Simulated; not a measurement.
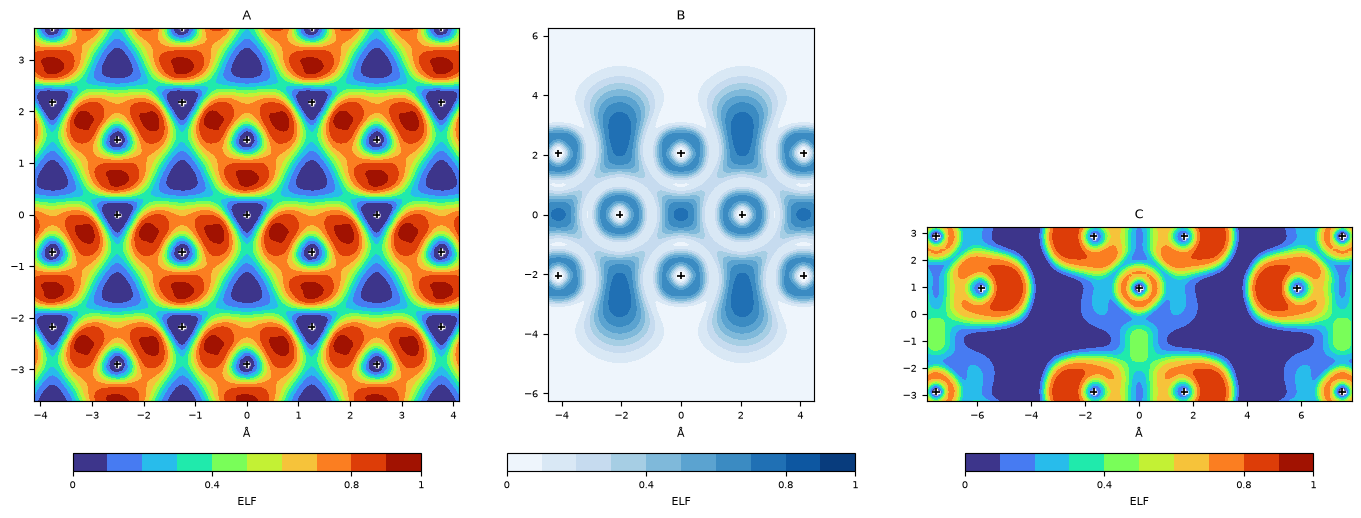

The electron localisation function of 3 systems, each on a plane through atoms (crosses mark nuclei in the plane).

Computed with DFT PBE, scalar-relativistic, plane waves, PAW.

System 1: Ti (slab), the (11̄0) plane of the calculation cell, a cut from vacuum to vacuum. Changed on purpose from its base cell (repeats removed: 3); not relaxed (largest force 0.6 eV/Å); computed without spin polarisation.

```
CELL_PARAMETERS angstrom
2.90765 0.00000 0.00000
0.00000 2.90765 0.00000
0.00000 0.00000 19.11204
ATOMIC_POSITIONS crystal
Ti 0.50000 0.50000 0.39242
Ti 0.00000 0.00000 0.50000
Ti 0.50000 0.50000 0.60758
```

System 2: BN, the (001) plane of the conventional cell. Space group P6₃/mmc; a cell that goes back to a database of computed crystals (as listed there, or changed since), not necessarily the ambient phase.

```
B N
1.0
     2.51218    0.00000    0.00000
    -1.25609    2.17561    0.00000
     0.00000    0.00000    8.34316
B N
2 2
Direct
  0.33333 0.66667 0.25000
  0.66667 0.33333 0.75000
  0.33333 0.66667 0.75000
  0.66667 0.33333 0.25000
```

System 3: WSe2, the (110) plane of the conventional cell. Space group P6₃/mmc; a cell that goes back to a database of computed crystals (as listed there, or changed since), not necessarily the ambient phase.

```
W Se
1.0
     3.32099    0.00000    0.00000
    -1.66049    2.87606    0.00000
     0.00000    0.00000   15.04382
W Se
2 4
Cartesian
  1.6605 0.9587 11.2829
  0.0000 1.9174 3.7610
  0.0000 1.9174 12.9609
  1.6605 0.9587 5.4389
  0.0000 1.9174 9.6049
  1.6605 0.9587 2.0830
```

Q: Which map belongs to which system?

A: Panel A is system 2, BN: the plane holds B and N. B–N (1.45 Å): the ELF peaks at about 0.95 between the atoms (a shared but strongly polarised pair). Panel B is system 1, Ti: the plane holds Ti. Ti–Ti (2.91 Å): the ELF is about 0.25 at the midpoint (no shared electron pair shows on this line). Panel C is system 3, WSe2: the plane holds W and Se. W–Se (2.55 Å): the ELF is about 0.55 at the midpoint.

Wall times: PBE single point (3 atoms), 16 s on one thread of AMD EPYC 7R43 (Zen 3); PBE cell relaxation (2 runs, 4 to 6 atoms), 1.4 to 85 s each on 2 to 4 threads of Arm Neoverse V1. Launch command of the longest: `dft run input.yaml --threads 2 --pin off --max-ram 5120MiB --backend cpu --events-out ev --progress --plain --runs-dir out`. The times give a sense of scale, and aren't a controlled comparison. The hosts were shared, and the program was a development build.
